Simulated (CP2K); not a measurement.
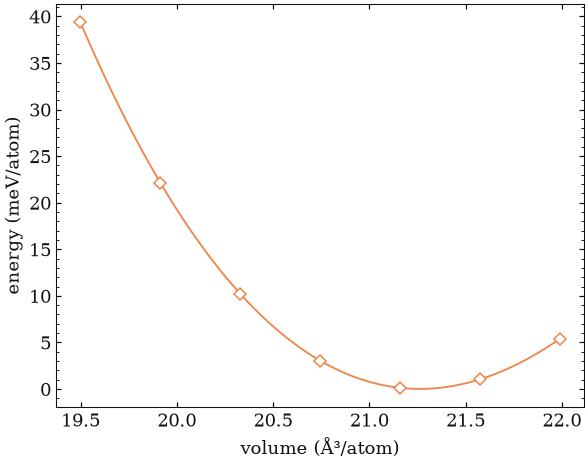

The figure shows the energy against volume.

Method: DFT in Gaussian orbitals with a plane-wave density, collinear spins; energies at scaled volumes of the given cell, shape and fractions fixed, counted from the fit's minimum, third-order Birch-Murnaghan fit (CP2K 2026.2). Level: PBE, collinear spin.

Q: For which of these solids was it computed?
A. CoO, Fm-3m (No. 225)
B. GaNi, Pm-3m (No. 221)
C. CrSe₂, P-3m1 (No. 164)

A: C, CrSe₂: energy from 0.12 meV/atom to 39.37 meV/atom, V0 21.26 Å³/atom, B0 73.7 GPa. The others give: CoO, energy from −0.01 meV/atom to 20.92 meV/atom, V0 9.669 Å³/atom, B0 184 GPa; GaNi, energy from 0.00 meV/atom to 66.03 meV/atom, V0 12.5 Å³/atom, B0 150 GPa.

For CrSe₂, limits of the calculation: shape and atomic fractions are frozen while scaling, which makes layered, chain and framework solids too stiff.

Cost: 3 timed runs behind this (PBE equation of state; inputs of 2 to 3 atoms) needed 27 to 41 min of wall time each, on one thread of Arm Neoverse V1 or Intel Xeon Platinum 8488C (Sapphire Rapids). The hosts were shared, so the times are rough.
